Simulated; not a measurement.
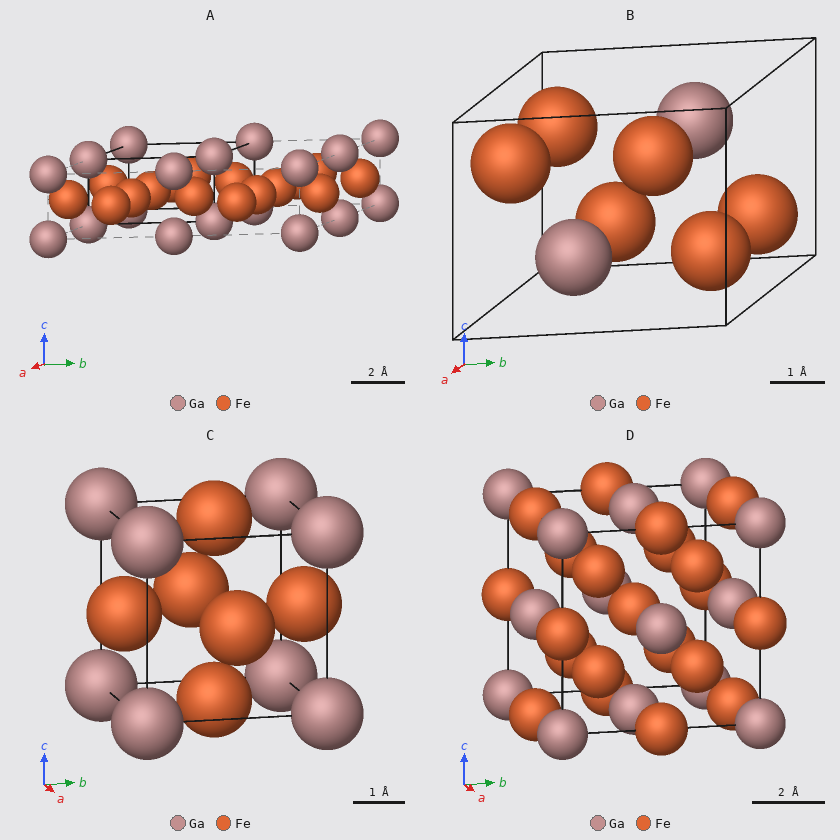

Four structures of GaFe₃, each relaxed to rest (conventional cells in solid outline, small ones repeated, each panel with its own scale). Method: DFT PBE, scalar-relativistic, plane waves, PAW, with collinear spins.

**Give the type and space group of each panel.**

A: 4 atoms a cell on a primitive hexagonal lattice, P6/mmm; B: 8 atoms a cell on a primitive hexagonal lattice, P6_3/mmc; C: Cu₃Au (L1₂) type, Pm-3m; D: D0₃ (BiF₃ or Fe₃Al type), Fm-3m.

**Rank them by energy, lowest first.**

C, then B (+14 meV/atom), D (+40 meV/atom) and A (+266 meV/atom), energies at zero smearing.

**Collect the results in a table.**

| panel | structure | E − E(lowest) (meV/atom) | volume (Å³/atom) | gap (eV) |
| --- | --- | --- | --- | --- |
| C | Pm-3m | 0 | 12.2 | metal |
| B | P6_3/mmc | 14 | 12.1 | metal |
| D | Fm-3m | 40 | 11.9 | metal |
| A | P6/mmm | 266 | 12.8 | metal |

Some of these may be structure types tried for this composition rather than known phases, and the most stable form need not be among them. Gaps are taken on the k-mesh, the band path or extra points of each run.

Timing: 4 timed runs behind this (PBE cell relaxation; inputs of 4 to 8 atoms) took 1.7 to 8.1 min of wall time each, on one thread of various AMD EPYC and Arm Neoverse processors. The hosts were shared, so the times are rough. The program was a development build.
